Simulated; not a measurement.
## Two runs on Al3Cu

System: Al3Cu (4 atoms in the cell).
Method of the first run: DFT PBE, scalar-relativistic, plane waves, PAW, no spin polarisation.

The structure derives from a Materials Project entry. Text and figures count atoms from 1; the logs count them from 0 in places.

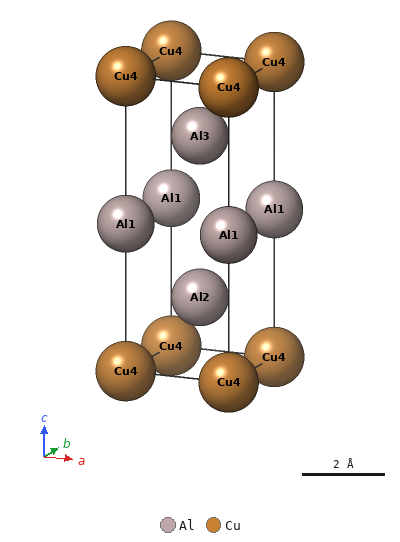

**Figure 1.** The structure as given in the input (spheres-only view of the cell of the calculation, seen slightly off an axis; atoms are numbered from 1 in the order of the input).

**Input file, the first run**
```yaml
crystal:
  lattice:
    - [2.7784054294, 0.0, 0.0]
    - [0.0, 2.7784054294, 0.0]
    - [0.0, 0.0, 7.51340341]
  atoms:
    - { symbol: Al, position: [0.0, 0.0, 0.5] }
    - { symbol: Al, position: [0.5, 0.5, 0.22611551] }
    - { symbol: Al, position: [0.5, 0.5, 0.77388449] }
    - { symbol: Cu, position: [0.0, 0.0, 0.0] }
basis:
  ecutwfc: 420
kpoints:
  mp_grid: { grid: [16, 16, 6] }
hamiltonian:
  xc: pbe
scf:
  occupations: { method: gaussian, width: 0.1 }
output:
  forces: true
  stress: true
  eigenvalues: true
  populations: true
```

Command:
```bash
dft run input.yaml --threads 1 --pin off --max-ram 2560MiB --backend cpu --events-out ev --progress --plain --runs-dir out
```

Hardware: 1 thread of Intel Xeon (Granite Rapids), 32 GiB of memory available, shared host.

**Output, shortened to warnings, some set-up lines, iterations and results (the first run)**
```
Basis set: ecut = 420 eV, 1157 PW (Γ), exchange–correlation on 40×40×108 points (8 copies of the dense FFT grid, shifted against one another)
Symmetry: 16 space group operations
k-points: 180 of 1536
Initial density: superposition of atomic densities (neutral atoms: chi_scale 0, normalization atom), corrected by the library's trained network
[...]
SCF iter   1: F=—  HF=-8238.017530 eV  |F-HF|=—  |Δ(HF+E_count)|=         —  Δρ=1.69e-3  dr2=7.56e-3  ethr=1.77e-3  ⟨swp⟩=6.1  Hψ=17469  notcnv=0
SCF iter   2: F=—  HF=-8238.016999 eV  |F-HF|=—  |Δ(HF+E_count)|=   5.31e-4  Δρ=1.08e-3  dr2=3.17e-3  ethr=2.70e-5  ⟨swp⟩=1.1  Hψ=4692  notcnv=0
SCF iter   3: F=—  HF=-8238.016629 eV  |F-HF|=—  |Δ(HF+E_count)|=   3.70e-4  Δρ=1.30e-4  dr2=7.45e-6  ethr=1.13e-5  ⟨swp⟩=1.9  Hψ=3502  notcnv=0
SCF iter   4: F=—  HF=-8238.016819 eV  |F-HF|=—  |Δ(HF+E_count)|=   1.90e-4  Δρ=3.32e-4  dr2=4.45e-5  ethr=2.66e-8  ⟨swp⟩=2.0  Hψ=5731  notcnv=0
SCF iter   5: F=—  HF=-8238.016812 eV  |F-HF|=—  |Δ(HF+E_count)|=   6.76e-6  Δρ=6.29e-5  dr2=1.48e-6  ethr=2.66e-8  ⟨swp⟩=2.0  Hψ=5712  notcnv=0
SCF iter   6: F=-8238.016812 eV  HF=-8238.016812 eV  |F-HF|=9.17e-9  |Δ(HF+E_count)|=   3.55e-7  Δρ=8.92e-6  dr2=4.03e-8  ethr=3.57e-10  ⟨swp⟩=4.0  Hψ=13804  notcnv=0
SCF 1 converged in 6 iterations: F = -8238.016812 eV  dr2 = 4.03e-8
SCF converged after 6 iterations
Free energy (F): -8238.016812 eV
Harris-Foulkes:  -8238.016812 eV  (|F-HF|=9.17e-9)
Internal energy: -8238.007263 eV  (E = F + TS)
E sigma→0 (E₀):  -8238.012037 eV
Entropy (-TS):   -0.009548 eV (-2.387 meV/atom)
Fermi energy:    10.433038 eV
--- Per-component energies (eV) ---
  E_band       = -445.880745
  E_kinetic    = 371.095212
  E_local      = -7461.280923  (includes V_loc(G=0)·N_el)
  E_nonlocal   = 417.411324
  E_hartree    = 3444.843116
  E_xc         = -210.607621
  E_vxc        = -204.909405  (∫ρ·V_xc dr)
  E_paw        = -3062.316780  (= ΣΔE_a)
  E_vpaw       = -457.899141  (= ΣTr[D̂ρ^β])
  E_aug_tail   = 0.000288  (compensation charges beyond the density's cutoff)
  E_ewald      = -1737.151879
  E_smearing   = -0.009548  (= −TS)
  E_closure    = -0.000000  (closes the sum)
  Σ components = -8238.016812   (vs F -8238.016812, Δ=0.00e0)
--- Forces (eV/Å), atoms counted from 1 ---
  atom   1  Al    -0.00000000    -0.00000000     0.00000000
  atom   2  Al    -0.00000000     0.00000000    -0.07869278
  atom   3  Al     0.00000000     0.00000000     0.07869278
  atom   4  Cu    -0.00000000     0.00000000     0.00000000
  max |Σ_I F_I| component: 3.76e-31 eV/Å
--- Stress (GPa, compression-positive) ---
        3.518864       0.000000       0.000000
        0.000000       3.518864       0.000000
        0.000000       0.000000       4.494924
  P = ⅓ Tr σ = 3.8442 GPa (38.442 kbar)
--- Löwdin populations: 4 sites ---
  site symbol       q [e]
     0     Al      2.9449
     1     Al      3.2421
     2     Al      3.2421
     3     Cu     18.3448
  spilling = 0.008078 (of n_electrons = 28.000000)
```

The input of the second run differs as follows (lines with − go, lines with + come):
```diff
-    - [2.7784054294, 0.0, 0.0]
-    - [0.0, 2.7784054294, 0.0]
-    - [0.0, 0.0, 7.51340341]
+    - [2.8923378036, 0.0, 0.0]
+    - [0.0, 2.8923378036, 0.0]
+    - [0.0, 0.0, 7.9297201022]
-    - { symbol: Al, position: [0.5, 0.5, 0.22611551] }
-    - { symbol: Al, position: [0.5, 0.5, 0.77388449] }
+    - { symbol: Al, position: [0.5, 0.5, 0.2179725435] }
+    - { symbol: Al, position: [0.5, 0.5, 0.7820274565] }
+  algorithm: direct_min
-  populations: true
```

How does the second run compare with the first run?

With the same functional and potentials, the second run lies 28.5 meV per atom higher. The pressure goes from 3.84 to −7.00 GPa. The largest force goes from 0.079 to 0.000 eV/Å. The volume per atom goes from 14.50 to 16.58 Å³. The plane waves at Γ go from 1157 to 1287. On the same kind of shared host the second run took about 3.1 times as long.

**Output, shortened to warnings, some set-up lines, iterations and results (the second run)**
```
Basis set: ecut = 420 eV, 1287 PW (Γ), exchange–correlation on 40×40×108 points (8 copies of the dense FFT grid, shifted against one another)
Symmetry: 16 space group operations
k-points: 180 of 1536
Initial density: superposition of atomic densities (neutral atoms: chi_scale 0, normalization atom), corrected by the library's trained network
[...]
SCF iter   1: F=—  HF=-8237.901776 eV  |F-HF|=—  |Δ(HF+E_count)|=         —  Δρ=1.26e-3  dr2=4.39e-3  ethr=1.77e-3  ⟨swp⟩=10.0  Hψ=17206  notcnv=0
SCF iter   2: F=—  HF=-8237.902747 eV  |F-HF|=—  |Δ(HF+E_count)|=   9.71e-4  Δρ=4.96e-4  dr2=2.14e-4  ethr=7.98e-7  ⟨swp⟩=3.2  Hψ=15745  notcnv=0  defer=9
SCF iter   3: F=—  HF=-8237.902692 eV  |F-HF|=—  |Δ(HF+E_count)|=   5.43e-5  Δρ=2.09e-4  dr2=1.53e-5  ethr=7.65e-7  ⟨swp⟩=3.1  Hψ=6900  notcnv=0  defer=7
SCF iter   4: F=—  HF=-8237.902688 eV  |F-HF|=—  |Δ(HF+E_count)|=   4.66e-6  Δρ=7.77e-6  dr2=7.76e-8  ethr=5.47e-8  ⟨swp⟩=3.0  Hψ=6151  notcnv=0  defer=5
SCF iter   5: F=-8237.902688 eV  HF=-8237.902688 eV  |F-HF|=4.03e-9  |Δ(HF+E_count)|=   1.59e-7  Δρ=1.84e-6  dr2=1.74e-9  ethr=2.77e-10  ⟨swp⟩=5.1  Hψ=10897  notcnv=0  defer=2
SCF 1 converged in 5 iterations: F = -8237.902688 eV  dr2 = 1.74e-9
  Residual-converged pass: ⟨swp⟩=3.0  Hψ=6427  notcnv=0  max |occ|·‖R‖ = 6.7e-6 eV (tolerance 6.7e-6 eV)  dr2=1.83e-9  dr2_onsite=3.77e-9  max |Δocc| = 1.1e-8
SCF converged after 5 iterations
Stability not checked: this state was not tested for a lower state beside it, because a direct minimisation reached the state, and no test of it is asked (direct_minimisation; see scf.lower_state_search)
Free energy (F): -8237.902688 eV
Harris-Foulkes:  -8237.902688 eV  (|F-HF|=4.03e-9)
Internal energy: -8237.892814 eV  (E = F + TS)
E sigma→0 (E₀):  -8237.897751 eV
Entropy (-TS):   -0.009874 eV (-2.469 meV/atom)
Fermi energy:    8.785588 eV
--- Per-component energies (eV) ---
  E_band       = -482.648237
  E_kinetic    = 363.587696
  E_local      = -7691.061944  (includes V_loc(G=0)·N_el)
  E_nonlocal   = 418.258508
  E_hartree    = 3543.457707
  E_xc         = -206.920947
  E_vxc        = -200.048880  (∫ρ·V_xc dr)
  E_paw        = -3063.222290  (= ΣΔE_a)
  E_vpaw       = -460.302936  (= ΣTr[D̂ρ^β])
  E_aug_tail   = 0.000253  (compensation charges beyond the density's cutoff)
  E_ewald      = -1601.991797
  E_smearing   = -0.009874  (= −TS)
  E_closure    = -0.000000  (closes the sum)
  Σ components = -8237.902688   (vs F -8237.902688, Δ=0.00e0)
--- Forces (eV/Å), atoms counted from 1 ---
  atom   1  Al    -0.00000000     0.00000000     0.00000000
  atom   2  Al     0.00000000     0.00000000     0.00019662
  atom   3  Al    -0.00000000     0.00000000    -0.00019662
  atom   4  Cu    -0.00000000     0.00000000     0.00000000
  max |Σ_I F_I| component: 2.71e-20 eV/Å
--- Stress (GPa, compression-positive) ---
       -6.990951       0.000000       0.000000
        0.000000      -6.990951       0.000000
        0.000000       0.000000      -7.015290
  P = ⅓ Tr σ = -6.9991 GPa (-69.991 kbar)
```

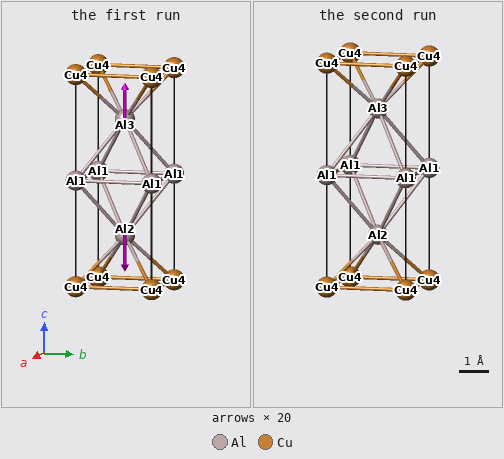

**Figure 2.** The two input geometries at one scale (ball-and-stick view of the cell of the calculation, seen slightly off an axis). The pink arrows on the first give the shifts of the atoms relative to the cell, magnified 20 times. The largest moves relative to the cell, 0.065 Å, are those of Al2 and Al3. Cu stays in place. The volume changes by +14.4 %, with a = b 2.778 → 2.892 Å (+4.1 %), c 7.513 → 7.930 Å (+5.5 %). Among the contacts that change: Al1–Al2 2.845 → 3.031 Å, Al1–Al1 2.778 → 2.892 Å, Cu4–Cu4 2.778 → 2.892 Å, Al2–Cu4 2.597 → 2.678 Å.

**The two runs side by side**

| quantity | the first run | the second run |
| --- | --- | --- |
| outcome | converged | converged |
| free energy per atom (eV) | −2059.5042 | −2059.4757 |
| energy per atom, smearing taken to zero (eV) | −2059.5030 | −2059.4744 |
| gap on the mesh (eV) | 0.00 | 0.00 |
| pressure (GPa) | 3.84 | −7.00 |
| volume per atom (Å³) | 14.50 | 16.58 |
| largest force (eV/Å) | 0.079 | 0.000 |
| SCF iterations | 6 | – |
| irreducible k-points | 180 | 180 |
| plane waves at Γ | 1157 | 1287 |
| wall time (shared host) | 5.2 s | 16 s |

For the second run: The cell is under a tension of 7.0 GPa at this level, so it is not at its equilibrium volume.
